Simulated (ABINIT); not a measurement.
# Run report: Mo, single-point calculation

Mo (Im-3m, 1 atom in the cell), computed with Kohn-Sham DFT of a periodic cell, LDA, PseudoDojo NC SR LDA v0.4.1 standard, no spin polarisation (ABINIT 10.8.3).

The structure derives from a Materials Project entry.

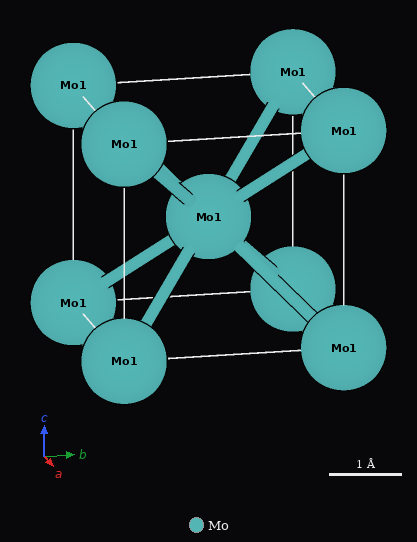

The structure as given in the input (ball-and-stick view of the cell 2 times as large as that of the calculation, set on its symmetry axes, seen slightly off an axis; atoms are numbered from 1 in the order of the input). An atom can appear more than once, as a periodic image. Near neighbours in the periodic cell (some may lie outside the picture): Mo has 8 Mo at 2.74 Å.

**Results in brief**

| quantity | value |
| --- | --- |
| outcome | converged |
| space group (tolerance 0.01 Å) | Im-3m (229) |
| electrons treated | 14 |
| free energy | −1914.8485 eV |
| Fermi energy | 16.622 eV |
| gap on the k-point mesh | none (metallic) |
| pressure | −14.97 GPa |
| largest force (length of the vector) | under 0.001 eV/Å |
| hardware | 1 thread of Arm Neoverse V2, 112 GiB of memory available, shared host |
| wall time | 8.5 s |
| peak memory | 0.06 GiB |

The cell is under a tension of 15.0 GPa at this level, so it is not at its equilibrium volume.

**Input file**
```
# Pseudopotentials
pp_dirpath "./"
pseudos "Mo.upf"

# Structure
acell 5.1839677754 5.1839677754 5.1839677754
rprim
    -0.5773502692     0.5773502692     0.5773502692
     0.5773502692    -0.5773502692     0.5773502692
     0.5773502692     0.5773502692    -0.5773502692
ntypat 1
znucl 42
natom 1
typat 1
xred
     0.0000000000     0.0000000000     0.0000000000

# Plane-wave basis
ecut 35.0

# k points
kptopt 1
ngkpt 9 9 9
nshiftk 1
shiftk 0.0 0.0 0.0

# Exchange and correlation
ixc 7

# Bands and occupations
nband 11
occopt 3
tsmear 0.00183747

# SCF cycle
nstep 100
tolvrs 1.0e-10

# Output
iomode 3
prtwf 0
prteig 0
prtebands 0
enunit 1
prtden 1
prtvha 1
prtvclmb 1
prtpot 1
prtelf 1
```

Launch command:
```bash
abinit run.abi > log 2>&1
```

**The program's output**
```
.Version 10.8.3 of ABINIT
 Symmetries : space group Im -3 m (#229); Bravais cI (body-center cubic)
================================================================================
 Values of the parameters that define the memory need of the present run
     intxc =       0    ionmov =       0      iscf =       7    lmnmax =       6
     lnmax =       6     mgfft =      30  mpssoang =       3    mqgrid =    3001
     natom =       1  nloc_mem =       1    nspden =       1   nspinor =       1
    nsppol =       1      nsym =      48    n1xccc =    2501    ntypat =       1
    occopt =       3   xclevel =       1
       mpw =        1079          nfft =       27000          nkpt =          35
================================================================================
================================================================================

--------------------------------------------------------------------------------
------------- Echo of variables that govern the present computation ------------
--------------------------------------------------------------------------------
 -outvars: echo values of preprocessed input variables --------
            acell      5.1839677754E+00  5.1839677754E+00  5.1839677754E+00 Bohr
              amu      9.59400000E+01
             ecut      3.50000000E+01 Hartree
           enunit           1
              ixc           7
         kptrlatt        9    0    0      0    9    0      0    0    9
          kptrlen      4.66557100E+01
            natom           1
            nband          11
            ngfft          30      30      30
             nkpt          35
            nstep         100
             nsym          48
           ntypat           1
           occopt           3
        prtebands           0
           prteig           0
           prtelf           1
           prtpot           1
         prtvclmb           1
           prtvha           1
            prtwf           0
            rprim     -5.7735026920E-01  5.7735026920E-01  5.7735026920E-01
                       5.7735026920E-01 -5.7735026920E-01  5.7735026920E-01
                       5.7735026920E-01  5.7735026920E-01 -5.7735026920E-01
          spgroup         229
           tolvrs      1.00000000E-10
           tsmear      1.83747000E-03 Hartree
            typat      1
            znucl       42.00000

================================================================================

 chkinp: Checking input parameters for consistency.

================================================================================
== DATASET  1 ==================================================================

--- !DatasetInfo
iteration_state: {dtset: 1, }
dimensions: {natom: 1, nkpt: 35, mband: 11, nsppol: 1, nspinor: 1, nspden: 1, mpw: 1079, }
cutoff_energies: {ecut:  35.0, pawecutdg:  -1.0, }
electrons: {nelect:   1.40000000E+01, charge:   0.00000000E+00, occopt:   3.00000000E+00, tsmear:   1.83747000E-03, }
meta: {optdriver: 0, ionmov: 0, optcell: 0, iscf: 7, paral_kgb: 0, }
...

 Exchange-correlation functional for the present dataset will be:
  LDA: Perdew-Wang 92 LSD fit to Ceperley-Alder data - ixc=7
  J.P.Perdew and Y.Wang, PRB 45, 13244 (1992)

 Real(R)+Recip(G) space primitive vectors, cartesian coordinates (Bohr,Bohr^-1):
 R(1)= -2.9929652  2.9929652  2.9929652  G(1)=  0.0000000  0.1670584  0.1670584
 R(2)=  2.9929652 -2.9929652  2.9929652  G(2)=  0.1670584  0.0000000  0.1670584
 R(3)=  2.9929652  2.9929652 -2.9929652  G(3)=  0.1670584  0.1670584  0.0000000
 Unit cell volume ucvol=  1.0724202E+02 bohr^3
 Angles (23,13,12)=  1.09471221E+02  1.09471221E+02  1.09471221E+02 degrees

 getcut: wavevector=  0.0000  0.0000  0.0000  ngfft=  30  30  30
         ecut(hartree)=     35.000   => boxcut(ratio)=   2.17300

--- Pseudopotential description ------------------------------------------------
- pspini: atom type   1  psp file is ./Mo.upf
12 -1012 2 -1 1602                            pspcod,pspxc,lmax,lloc,mmax
     nproj     2     2     2

   2.22222071E+02                                ecore*ucvol(ha*bohr**3)
--------------------------------------------------------------------------------

================================================================================

--- !BeginCycle
iteration_state: {dtset: 1, }
solver: {iscf: 7, nstep: 100, nline: 4, wfoptalg: 0, }
tolerances: {tolvrs: 1.00E-10, }
...

     iter   Etot(hartree)      deltaE(h)  residm     vres2
 ETOT  1  -70.326349104701    -7.033E+01 1.078E-01 1.118E+02
 ETOT  2  -70.363918798464    -3.757E-02 1.242E-02 2.403E+01
 ETOT  3  -70.369381494505    -5.463E-03 2.498E-03 1.176E-03
 ETOT  4  -70.369384398913    -2.904E-06 1.384E-03 6.600E-05
 ETOT  5  -70.369384411609    -1.270E-08 4.011E-04 2.489E-08
 ETOT  6  -70.369384411611    -2.444E-12 3.726E-04 1.004E-09
 ETOT  7  -70.369384411612    -7.105E-13 7.290E-05 1.903E-12

 At SCF step    7       vres2   =  1.90E-12 < tolvrs=  1.00E-10 =>converged.

 Compute ELF
--------------------------------------------------------------------------------

 Compute kinetic energy density

 Compute gradient of the electron density
 Electron Localization Function (ELF) [min:0;max:1]
)     Maximum=    8.4775E-01  at reduced coord.    0.8000    0.8000    0.8000
)     Minimum=    4.3585E-08  at reduced coord.    0.0000    0.0000    0.0000
   Integrated=    3.9457E+01

--------------------------------------------------------------------------------
 End of ELF section

 Cartesian components of stress tensor (hartree/bohr^3)
  sigma(1 1)=  5.08685920E-04  sigma(3 2)=  0.00000000E+00
  sigma(2 2)=  5.08685920E-04  sigma(3 1)=  0.00000000E+00
  sigma(3 3)=  5.08685920E-04  sigma(2 1)=  0.00000000E+00

--- !ResultsGS
iteration_state: {dtset: 1, }
comment   : Summary of ground state results
lattice_vectors:
- [ -2.9929652,   2.9929652,   2.9929652, ]
- [  2.9929652,  -2.9929652,   2.9929652, ]
- [  2.9929652,   2.9929652,  -2.9929652, ]
lattice_lengths: [   5.18397,    5.18397,    5.18397, ]
lattice_angles: [109.471, 109.471, 109.471, ] # degrees, (23, 13, 12)
lattice_volume:   1.0724202E+02
convergence: {deltae: -7.105E-13, res2:  1.903E-12, residm:  7.290E-05, diffor: null, }
etotal    :  -7.03693844E+01
entropy   :   0.00000000E+00
fermie    :   6.10862946E-01
cartesian_stress_tensor: # hartree/bohr^3
- [  5.08685920E-04,   0.00000000E+00,   0.00000000E+00, ]
- [  0.00000000E+00,   5.08685920E-04,   0.00000000E+00, ]
- [  0.00000000E+00,   0.00000000E+00,   5.08685920E-04, ]
pressure_GPa:  -1.4966E+01
xred      :
- [  0.0000E+00,   0.0000E+00,   0.0000E+00, Mo]
cartesian_forces: # hartree/bohr
- [ -0.00000000E+00,  -0.00000000E+00,  -0.00000000E+00, ]
force_length_stats: {min:   0.00000000E+00, max:   0.00000000E+00, mean:   0.00000000E+00, }
...

 Integrated electronic density in atomic spheres:
 ------------------------------------------------
 Atom  Sphere_radius  Integrated_density
    1        2.00000         10.48899491
================================================================================

 ----iterations are completed or convergence reached----

 Mean square residual over all n,k,spin=   50.992E-08; max=  72.903E-06
 reduced coordinates (array xred) for    1 atoms
       0.000000000000      0.000000000000      0.000000000000
 rms dE/dt=  0.0000E+00; max dE/dt=  0.0000E+00; dE/dt below (all hartree)
    1       0.000000000000      0.000000000000      0.000000000000

 cartesian coordinates (angstrom) at end:
    1      0.00000000000000     0.00000000000000     0.00000000000000

 cartesian forces (hartree/bohr) at end:
    1     -0.00000000000000    -0.00000000000000    -0.00000000000000
 frms,max,avg= 0.0000000E+00 0.0000000E+00   0.000E+00  0.000E+00  0.000E+00 h/b

 cartesian forces (eV/Angstrom) at end:
    1     -0.00000000000000    -0.00000000000000    -0.00000000000000
 frms,max,avg= 0.0000000E+00 0.0000000E+00   0.000E+00  0.000E+00  0.000E+00 e/A
 length scales=  5.183967775400  5.183967775400  5.183967775400 bohr
              =  2.743237606936  2.743237606936  2.743237606936 angstroms
 Fermi (or HOMO) energy (eV) =  16.62243   Average Vxc (eV)= -13.72547
 Eigenvalues (   eV  ) for nkpt=  35  k points:
 kpt#   1, nband= 11, wtk=  0.00137, kpt=  0.0000  0.0000  0.0000 (reduced coord)
 -44.49867  -17.84313  -17.84313  -17.84313    9.45647   15.30870   15.30870   15.30870
  18.24833   18.24833   31.59016
 prteigrs : prtvol=0 or 1, do not print more k-points.

--- !EnergyTerms
iteration_state     : {dtset: 1, }
comment             : Components of total free energy in Hartree
kinetic             :  2.21809669507249E+01
hartree             :  8.99632189543378E+00
xc                  : -1.02454880563689E+01
Ewald energy        : -5.95805255547027E+01
psp_core            :  2.07215482973384E+00
local_psp           : -4.23970239321718E+01
non_local_psp       :  8.60441184496810E+00
internal            : -7.03691820223829E+01
'-kT*entropy'       : -2.02389228883992E-04
total_energy        : -7.03693844116118E+01
total_energy_eV     : -1.91484849911628E+03
band_energy         : -4.27404625462454E+00
...

 Cartesian components of stress tensor (hartree/bohr^3)
  sigma(1 1)=  5.08685920E-04  sigma(3 2)=  0.00000000E+00
  sigma(2 2)=  5.08685920E-04  sigma(3 1)=  0.00000000E+00
  sigma(3 3)=  5.08685920E-04  sigma(2 1)=  0.00000000E+00

-Cartesian components of stress tensor (GPa)         [Pressure= -1.4966E+01 GPa]
- sigma(1 1)=  1.49660565E+01  sigma(3 2)=  0.00000000E+00
- sigma(2 2)=  1.49660565E+01  sigma(3 1)=  0.00000000E+00
- sigma(3 3)=  1.49660565E+01  sigma(2 1)=  0.00000000E+00

== END DATASET(S) ==============================================================
================================================================================

 -outvars: echo values of variables after computation  --------
            acell      5.1839677754E+00  5.1839677754E+00  5.1839677754E+00 Bohr
           etotal     -7.0369384412E+01
            fcart     -0.0000000000E+00 -0.0000000000E+00 -0.0000000000E+00
            rprim     -5.7735026920E-01  5.7735026920E-01  5.7735026920E-01
                       5.7735026920E-01 -5.7735026920E-01  5.7735026920E-01
                       5.7735026920E-01  5.7735026920E-01 -5.7735026920E-01
           strten      5.0868592037E-04  5.0868592037E-04  5.0868592037E-04
                       0.0000000000E+00  0.0000000000E+00  0.0000000000E+00
 Calculation completed.
```
